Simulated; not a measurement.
The structure in question:

```yaml
crystal:
  lattice:
    - [3.91193, 0.00000, 0.00000]
    - [-1.95596, 3.38783, 0.00000]
    - [0.00000, 0.00000, 4.99145]
  atoms:
    - { symbol: Si, position: [0.33333, 0.66667, 0.75000] }
    - { symbol: Si, position: [0.66667, 0.33333, 0.25000] }
    - { symbol: Ni, position: [0.00000, 0.00000, 0.00000] }
    - { symbol: Ni, position: [0.00000, 0.00000, 0.50000] }
    - { symbol: Ni, position: [0.33333, 0.66667, 0.25000] }
    - { symbol: Ni, position: [0.66667, 0.33333, 0.75000] }
```

Q: Interpret the file: composition, symmetry and coordination.

A: Formula: SiNi₂. The structure has P6_3/mmc (No. 194) symmetry and a primitive hexagonal lattice. The structure is of the kind named Ni₂In type. It has 6 atoms to the cell (2 Si, 4 Ni). About every Si there are eleven Ni at 2.26 to 2.58 Å. Ni takes two kinds of site: 2a with eight Ni and six Si (2.50 to 2.58 Å to Ni, 2.58 Å to Si); 2c with six Ni and five Si (2.58 Å to Ni, 2.26 to 2.50 Å to Si). The bonds build a three-dimensional framework.

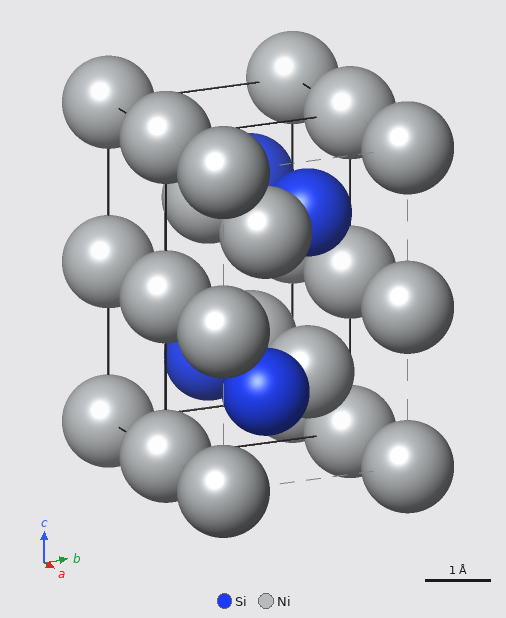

The crystal in a spheres-only representation, seen slightly off an axis. 2×1×1 cells are drawn; the solid outline is the conventional unit cell.

The starting point was a structure as deposited in the Crystallography Open Database. This is the structure after a relaxation with DFT PBE, scalar-relativistic, plane waves, PAW.

The PBE cell relaxation behind this (6 atoms in its input) took 2.2 min of wall time on one thread of Arm Neoverse N1, with a peak memory of 0.5 GiB. Launch command: `dft run input.yaml --threads 1 --pin off --max-ram 2560MiB --backend cpu --events-out ev --progress --plain --runs-dir out`. The host was shared with other jobs. The program was a development build.
